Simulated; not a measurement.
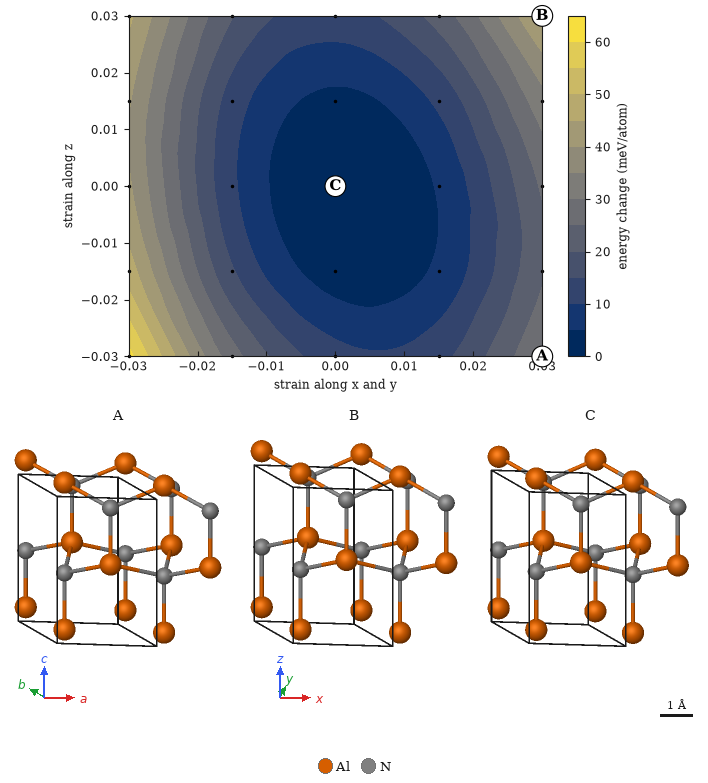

A scan of solid AlN (P6_3mc): the cell is strained equally along x and y and separately along z, with the atoms kept at their fractional coordinates. x, y and z are the Cartesian axes of the input. The map is interpolated between the computed points (dots). The lettered frames are marked on it. Style: ball-and-stick. Shown: the cell of the calculation, repeated 2 × 2 × 1 with one cell outlined, slightly off an axis.

These are results of DFT PBEsol, scalar-relativistic, plane waves, PAW, not measurements. Settings: plane-wave cutoff 420 eV; k-point mesh 12 × 12 × 6; occupations gaussian; smearing width 0.05 eV; no spin polarisation. Energies (free energies at the smearing named) are counted from the cell as listed in its source, which wasn't relaxed.

Describe the energy landscape.

In pairs of (strain along x and y; strain along z): the lowest computed point lies at (0.000, 0.000) (0.0 meV/atom), the highest at (−0.030, −0.030) (61.7 meV/atom). The valley is tilted: raising the in-plane strain is made harder by raising the strain along z (cross term 0.19 of the geometric mean of the two curvatures). Over the ranges scanned the energy rises more along the first axis, the in-plane strain. The pressure runs from −14.6 GPa at (0.030, 0.030) to 22.7 GPa at (−0.030, −0.030). The frames lie at A (0.030, −0.030): 29.7 meV/atom, B (0.030, 0.030): 45.8 meV/atom, C (0.000, 0.000): 0.0 meV/atom.

Timing: 25 of the runs behind this (PBEsol single point; inputs of 4 atoms) took 3.1 to 5.3 s of wall time each (median 3.8 s), on one thread of Arm Neoverse V2. Launch command: `dft run input.yaml --threads 1 --pin off --max-ram 2560MiB --backend cpu --events-out ev --progress --plain --runs-dir out`. The hosts were shared, so the times are rough. The program was a development build.
